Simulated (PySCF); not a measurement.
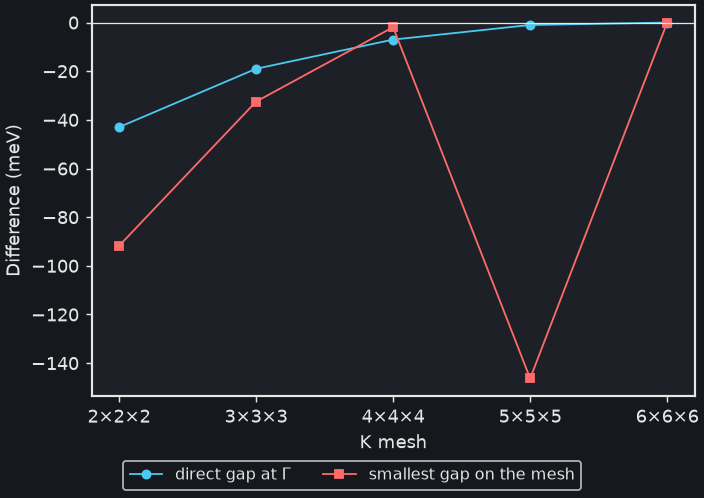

Gaps of diamond-type Si, space group Fd-3m (No. 227), 2 atoms in the primitive cell (cubic a = 5.444 Å) as the k mesh is raised, all else fixed. The plot shows differences from the last run. Method: r2SCAN, DZVP-MOLOPT-SR/GTH-PBE (potentials made for PBE), no spin polarisation, no spin-orbit coupling, Fermi-Dirac smearing of 0.05 eV (PySCF 2.14.0).

> How well are these gaps converged with the k mesh?

The direct gap at Γ starts −43 meV from the last run and stays within 10 meV of it from 4×4×4 on. The smallest gap on the mesh also hangs on how near the points fall to the band edges: over the last three meshes it lies between 0.806 and 0.952 eV, so it isn't settled to 10 meV.

```
k mesh  direct gap at Γ (eV)  smallest gap on the mesh (eV)
 2×2×2                 2.713                          0.860
 3×3×3                 2.737                          0.920
 4×4×4                 2.749                          0.950
 5×5×5                 2.755                          0.806
 6×6×6                 2.756                          0.952
```

The potentials were made for another functional. The basis of atomic orbitals isn't converged, which shifts gaps and empty levels. LDA, GGA and most meta-GGA functionals understate gaps.

Time and hardware: 4 of the runs behind this (PySCF) took 18 s to 3.5 min of wall time each, on 2 threads of Arm Neoverse V1. The hosts were shared with other jobs.
